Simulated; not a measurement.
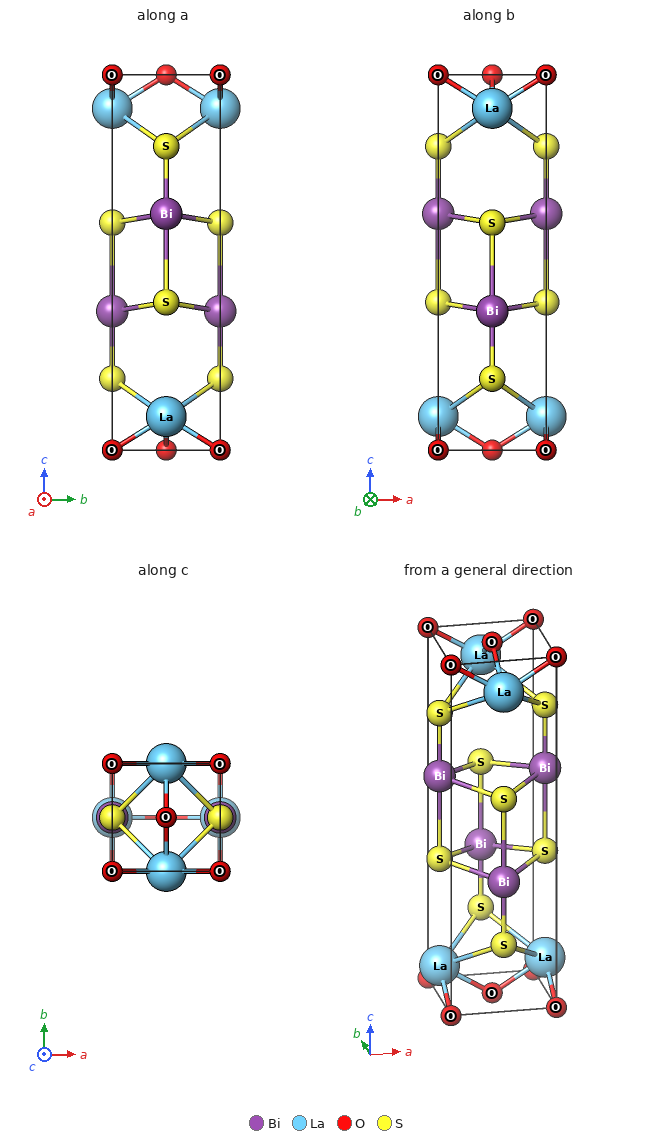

The image is a ball-and-stick drawing of a crystal, viewed along the a axis, along the b axis, along the c axis and from a general direction. Thin lines show the conventional unit cell, with boundary atoms drawn in all their periodic places.

Edges and angles: a = 4.003 Å, b = 4.003 Å, c = 13.920 Å, α = 90.00°, β = 90.00°, γ = 90.00°.

Bonds shown: Bi–S up to 3.29 Å, La–O up to 2.97 Å, La–S up to 4.06 Å (cut-off distances).

Which compound is drawn?

Answer. LaBiS2O. The cell holds 2 La, 2 Bi, 4 S, 2 O, counting shared atoms by their share.

Which of the 230 space groups is it?

Answer. P4/nmm (No. 129), with Bi on 2c, La on 2c, O on 2a, S on 2c and S on 2c.

The initial geometry was a structure listed in the Materials Project. Cell shown after relaxation with the program, DFT PBEsol, scalar-relativistic, plane waves, PAW.

Cost: the PBEsol cell relaxation behind this (10 atoms in its input) needed 42 s of wall time on 8 threads of Arm Neoverse V1, with a peak memory of 1.1 GiB. The host was shared with other jobs. The program was a development build.
